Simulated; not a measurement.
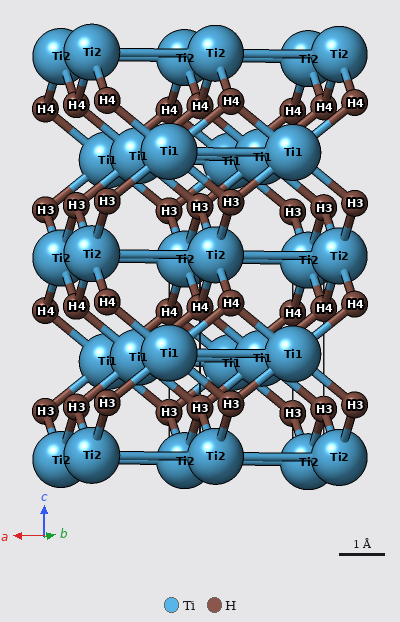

The structure as given in the input (ball-and-stick view of the cell of the calculation, repeated 2 × 2 × 2, seen at an oblique angle; atoms are numbered from 1 in the order of the input).

**Two runs on TiH**

System: TiH (P4₂/mmc, 4 atoms in the cell).
Method of run 1: DFT, PBE, plane waves, PAW, no spin polarisation.

The structure comes from a database or a generator, so it may or may not be a known phase. Text and figures count atoms from 1; the logs count them from 0 in places.

**Input file, run 1**
```yaml
crystal:
  lattice:
    - [2.8443840522, 0.0, 0.0]
    - [0.0, 2.8443840522, 0.0]
    - [0.0, 0.0, 4.498558303]
  atoms:
    - { symbol: Ti, position: [0.5, 0.0, 0.5] }
    - { symbol: Ti, position: [0.0, 0.5, 0.0] }
    - { symbol: H, position: [0.0, 0.0, 0.25] }
    - { symbol: H, position: [0.0, 0.0, 0.75] }
basis:
  ecutwfc: 420
kpoints:
  mp_grid: { grid: [16, 16, 10] }
hamiltonian:
  xc: pbe
scf:
  occupations: { method: tetrahedron }
output:
  forces: true
  eigenvalues: true
  stress: true
```

Launched with:
```bash
dft run input.yaml --threads 1 --pin off --max-ram 2560MiB --backend cpu --events-out ev --progress --plain --runs-dir out
```

Hardware: 1 thread of Intel Xeon (Sapphire Rapids), 64 GiB of memory available, shared host.

**Output, shortened to warnings, some set-up lines, iterations and results (run 1)**
```
Warning: output.forces, output.stress, relax.cell or npt_langevin: where a Kohn–Sham band that disperses or a degenerate level is filled in part under the method tetrahedron, the forces or the stress that this run publishes need not agree with its energy (scf.occupations.method in the input reference, under Limitations); prefer a smearing scheme for the forces or the stress
Basis set: ecut = 420 eV, 707 PW (Γ), exchange–correlation on 40×40×64 points (8 copies of the dense FFT grid, shifted against one another)
Symmetry: 16 space group operations
k-points: 270 of 2560
Initial density: superposition of atomic densities (neutral atoms: chi_scale 0, normalization atom), corrected by the library's trained network
[...]
SCF iter   1: F=—  HF=-5032.423829 eV  |F-HF|=—  |Δ(HF+E_count)|=         —  Δρ=1.11e-2  dr2=3.35e-2  ethr=1.77e-3  ⟨swp⟩=4.2  Hψ=18583  notcnv=0
SCF iter   2: F=—  HF=-5032.418645 eV  |F-HF|=—  |Δ(HF+E_count)|=   5.18e-3  Δρ=5.39e-3  dr2=6.91e-3  ethr=1.29e-4  ⟨swp⟩=2.1  Hψ=7860  notcnv=0
SCF iter   3: F=—  HF=-5032.417852 eV  |F-HF|=—  |Δ(HF+E_count)|=   7.93e-4  Δρ=1.20e-3  dr2=4.28e-4  ethr=2.66e-5  ⟨swp⟩=2.0  Hψ=6534  notcnv=0
SCF iter   4: F=—  HF=-5032.417794 eV  |F-HF|=—  |Δ(HF+E_count)|=   5.86e-5  Δρ=2.50e-4  dr2=1.92e-5  ethr=1.65e-6  ⟨swp⟩=3.0  Hψ=9058  notcnv=0
SCF iter   5: F=—  HF=-5032.417709 eV  |F-HF|=—  |Δ(HF+E_count)|=   8.43e-5  Δρ=6.83e-5  dr2=1.53e-6  ethr=7.39e-8  ⟨swp⟩=3.2  Hψ=8996  notcnv=0
SCF iter   6: F=-5032.417708 eV  HF=-5032.417708 eV  |F-HF|=2.36e-9  |Δ(HF+E_count)|=   1.06e-6  Δρ=1.09e-5  dr2=1.57e-8  ethr=3.85e-10  ⟨swp⟩=2.6  Hψ=18568  notcnv=0
SCF 1 converged in 6 iterations: F = -5032.417708 eV  dr2 = 1.57e-8
SCF converged after 6 iterations
Stability not checked: this state was not tested for a lower state beside it, because cold or Methfessel-Paxton smearing, or corrected tetrahedra, fill the levels in a way that the test cannot read (fill_not_monotonic; see scf.lower_state_search)
Free energy (F): -5032.417708 eV
Harris-Foulkes:  -5032.417708 eV  (|F-HF|=2.36e-9)
Internal energy: -5032.417683 eV  (E = F + TS)
E sigma→0 (E₀):  -5032.417708 eV
Entropy (-TS):   -0.000025 eV (-0.006 meV/atom)
Fermi energy:    13.343344 eV
--- Per-component energies (eV) ---
  E_band       = -307.543169
  E_kinetic    = 580.519621
  E_local      = -1627.472765  (includes V_loc(G=0)·N_el)
  E_nonlocal   = 17.855914
  E_hartree    = 668.454430
  E_xc         = -216.656149
  E_vxc        = -272.245104  (∫ρ·V_xc dr)
  E_paw        = -2096.387356  (= ΣΔE_a)
  E_vpaw       = -343.108368  (= ΣTr[D̂ρ^β])
  E_aug_tail   = -0.002548  (compensation charges beyond the density's cutoff)
  E_ewald      = -2358.728831
  E_smearing   = -0.000025  (= −TS)
  E_closure    = 0.000000  (closes the sum)
  Σ components = -5032.417708   (vs F -5032.417708, Δ=0.00e0)
--- Forces (eV/Å), atoms counted from 1 ---
  atom   1  Ti    -0.00000000    -0.00000000     0.00000000
  atom   2  Ti     0.00000000     0.00000000     0.00000000
  atom   3  H      0.00000000     0.00000000    -0.00000000
  atom   4  H      0.00000000     0.00000000    -0.00000000
  max |Σ_I F_I| component: 4.34e-19 eV/Å
--- Stress (GPa, compression-positive) ---
       14.438487       0.000000       0.000000
        0.000000      14.438487       0.000000
        0.000000       0.000000      14.097764
  P = ⅓ Tr σ = 14.3249 GPa (143.249 kbar)
```

For run 2 the input was changed thus:
```diff
-    - [2.8443840522, 0.0, 0.0]
-    - [0.0, 2.8443840522, 0.0]
-    - [0.0, 0.0, 4.498558303]
+    - [2.9490818231, 0.0, 0.0]
+    - [0.0, 2.9490818231, 0.0]
+    - [0.0, 0.0, 4.5986969031]
-  occupations: { method: tetrahedron }
+  occupations: { method: cold, width: 0.15 }
```

Predict how the results change.

With the same functional and potentials, run 2 lies 37.1 meV per atom lower (other lines of the input change too). The pressure goes from 14.32 to −0.03 GPa. The volume per atom goes from 9.10 to 10.00 Å³. The number of SCF iterations is the same. The plane waves at Γ go from 707 to 771.

**Output, shortened to warnings, some set-up lines, iterations and results (run 2)**
```
Basis set: ecut = 420 eV, 771 PW (Γ), exchange–correlation on 40×40×64 points (8 copies of the dense FFT grid, shifted against one another)
Symmetry: 16 space group operations
k-points: 270 of 2560
Initial density: superposition of atomic densities (neutral atoms: chi_scale 0, normalization atom), corrected by the library's trained network
[...]
SCF iter   1: F=—  HF=-5032.571634 eV  |F-HF|=—  |Δ(HF+E_count)|=         —  Δρ=9.87e-3  dr2=3.10e-2  ethr=1.77e-3  ⟨swp⟩=4.0  Hψ=18116  notcnv=0
SCF iter   2: F=—  HF=-5032.566936 eV  |F-HF|=—  |Δ(HF+E_count)|=   4.70e-3  S|Δr|=    0.00e0  Δρ=4.86e-3  dr2=7.04e-3  ethr=1.19e-4  ⟨swp⟩=2.0  Hψ=7536  notcnv=0
SCF iter   3: F=—  HF=-5032.566026 eV  |F-HF|=—  |Δ(HF+E_count)|=   9.10e-4  S|Δr|=    0.00e0  Δρ=1.23e-3  dr2=6.08e-4  ethr=2.71e-5  ⟨swp⟩=2.0  Hψ=5604  notcnv=0
SCF iter   4: F=—  HF=-5032.565948 eV  |F-HF|=—  |Δ(HF+E_count)|=   7.81e-5  S|Δr|=    0.00e0  Δρ=3.06e-4  dr2=3.77e-5  ethr=2.34e-6  ⟨swp⟩=2.0  Hψ=5447  notcnv=0
SCF iter   5: F=—  HF=-5032.566020 eV  |F-HF|=—  |Δ(HF+E_count)|=   7.23e-5  S|Δr|=    0.00e0  Δρ=5.57e-5  dr2=7.64e-7  ethr=1.45e-7  ⟨swp⟩=2.0  Hψ=5233  notcnv=0
SCF iter   6: F=-5032.566020 eV  HF=-5032.566020 eV  |F-HF|=3.79e-9  |Δ(HF+E_count)|=   1.95e-7  S|Δr|=    0.00e0  Δρ=1.09e-5  dr2=2.29e-8  ethr=3.85e-10  ⟨swp⟩=5.1  Hψ=18842 …
SCF 1 converged in 6 iterations: F = -5032.566020 eV  dr2 = 2.29e-8
SCF converged after 6 iterations
Stability not checked: this state was not tested for a lower state beside it, because cold or Methfessel-Paxton smearing, or corrected tetrahedra, fill the levels in a way that the test cannot read (fill_not_monotonic; see scf.lower_state_search)
Free energy (F): -5032.566020 eV
Harris-Foulkes:  -5032.566020 eV  (|F-HF|=3.79e-9)
Internal energy: -5032.567369 eV  (E = F + TS)
E sigma→0 (E₀):  -5032.566470 eV
Entropy (-TS):   0.001349 eV (0.337 meV/atom)
Fermi energy:    11.950096 eV
--- Per-component energies (eV) ---
  E_band       = -345.731803
  E_kinetic    = 573.924545
  E_local      = -1730.639779  (includes V_loc(G=0)·N_el)
  E_nonlocal   = 17.695449
  E_hartree    = 702.296505
  E_xc         = -214.521092
  E_vxc        = -269.355111  (∫ρ·V_xc dr)
  E_paw        = -2095.638181  (= ΣΔE_a)
  E_vpaw       = -341.949623  (= ΣTr[D̂ρ^β])
  E_aug_tail   = -0.002395  (compensation charges beyond the density's cutoff)
  E_ewald      = -2285.682420
  E_smearing   = 0.001349  (= −TS)
  E_closure    = 0.000000  (closes the sum)
  Σ components = -5032.566020   (vs F -5032.566020, Δ=0.00e0)
--- Forces (eV/Å), atoms counted from 1 ---
  atom   1  Ti     0.00000000    -0.00000000    -0.00000000
  atom   2  Ti     0.00000000     0.00000000     0.00000000
  atom   3  H      0.00000000     0.00000000     0.00000000
  atom   4  H     -0.00000000     0.00000000    -0.00000000
  max |Σ_I F_I| component: 4.34e-19 eV/Å
--- Stress (GPa, compression-positive) ---
       -0.001409       0.000000       0.000000
        0.000000      -0.001409      -0.000000
        0.000000      -0.000000      -0.075563
  P = ⅓ Tr σ = -0.0261 GPa (-0.261 kbar)
```

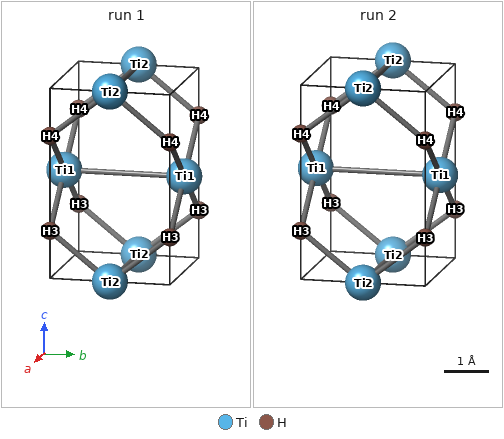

The two input geometries at one scale (ball-and-stick view of the cell of the calculation, seen slightly off an axis). The atoms keep their places relative to the cell (all moves are under 0.005 Å). Cell: a = b 2.844 → 2.949 Å (+3.7 %), c 4.499 → 4.599 Å (+2.2 %). Volume +9.9 %. Among the contacts that change: Ti1–Ti1 2.844 → 2.949 Å, Ti1–H3 1.813 → 1.870 Å.

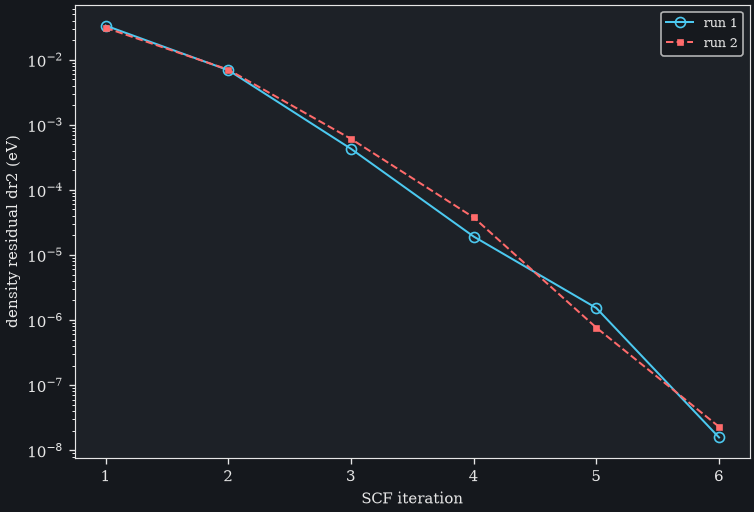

Convergence of the two runs: density residual dr2 against the SCF iteration. Run 1 takes 6 iterations in all, and run 2 takes 6.

**The two runs side by side**

| quantity | run 1 | run 2 |
| --- | --- | --- |
| outcome | converged | converged |
| free energy per atom (eV) | −1258.1044 | −1258.1415 |
| gap on the mesh (eV) | 0.00 | 0.00 |
| pressure (GPa) | 14.32 | −0.03 |
| volume per atom (Å³) | 9.10 | 10.00 |
| largest force (eV/Å) | 0.000 | 0.000 |
| SCF iterations | 6 | 6 |
| irreducible k-points | 270 | 270 |
| plane waves at Γ | 707 | 771 |
| wall time (shared host) | 5.1 s | 5.5 s |

For run 1: Warnings: forces and stress from tetrahedron occupations may miss the slope of the energy. The cell is under a pressure of 14.3 GPa at this level, so it is not at its volume of zero pressure.
